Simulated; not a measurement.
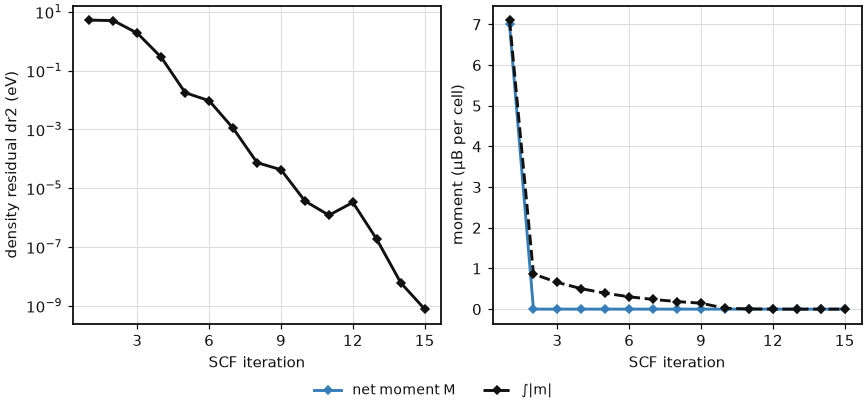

The plot shows the SCF iterations of a calculation: density residual dr2, magnetic moments. dr2 is the charge part; the magnetisation has a residual of its own.

Ga2O3 (10 atoms in the cell), run with an electronic-structure code.

```
crystal:
  lattice:
    - [6.2274305507, -1.5417565237, 0.0114924381]
    - [6.2274305507, 1.5417565237, 0.0114924381]
    - [-1.4027234631, 0.0, 5.7076941965]
  atoms:
    - { symbol: Ga, position: [0.0899134337, 0.0899134337, 0.7947233205] }
    - { symbol: Ga, position: [0.9100865663, 0.9100865663, 0.2052766795] }
    - { symbol: Ga, position: [0.6585007299, 0.6585007299, 0.3141978941] }
    - { symbol: Ga, position: [0.3414992701, 0.3414992701, 0.6858021059] }
    - { symbol: O, position: [0.1634883783, 0.1634883783, 0.1092060618] }
    - { symbol: O, position: [0.8365116217, 0.8365116217, 0.8907939382] }
    - { symbol: O, position: [0.1737013128, 0.1737013128, 0.5643594336] }
    - { symbol: O, position: [0.8262986872, 0.8262986872, 0.4356405664] }
    - { symbol: O, position: [0.4960195696, 0.4960195696, 0.256681361] }
    - { symbol: O, position: [0.5039804304, 0.5039804304, 0.743318639] }
basis:
  ecutwfc: 420
kpoints:
  mp_grid: { grid: [10, 10, 6] }
hamiltonian:
  xc: pbe
scf:
  occupations: { method: gaussian, width: 0.02 }
  max_iter: 60
output:
  forces: true
  eigenvalues: true
  stress: true
magnetization:
  spin_polarized: true
  initial_magnetization: 7
```

Command:
```bash
dft run input.yaml --threads 2 --pin off --max-ram 5120MiB --backend cpu --events-out ev --progress --plain --runs-dir out
```

Q: Did the calculation converge?

A: It converged, after 15 iterations. The residual comes down, with one marked jump up, by a factor of about 3, at step 12. The program keeps the magnetisation out of the quasi-Newton mixer until iteration 8 and then restarts the mixer with it.

Q: Read the residual at the first and at the last step drawn.

A: It starts near 5 and ends near 8 × 10⁻¹⁰ eV.

Q: What happens to the magnetisation?

A: The net moment goes from 7.0 to 0.0 μB per cell. ∫|m| ends at 0.0 μB, so the magnetism dies out.

Q: Is anything amiss with this input?

A: The input holds an odd setting (an impossible spin). The SCF closed; whether the result suffers isn't judged here.
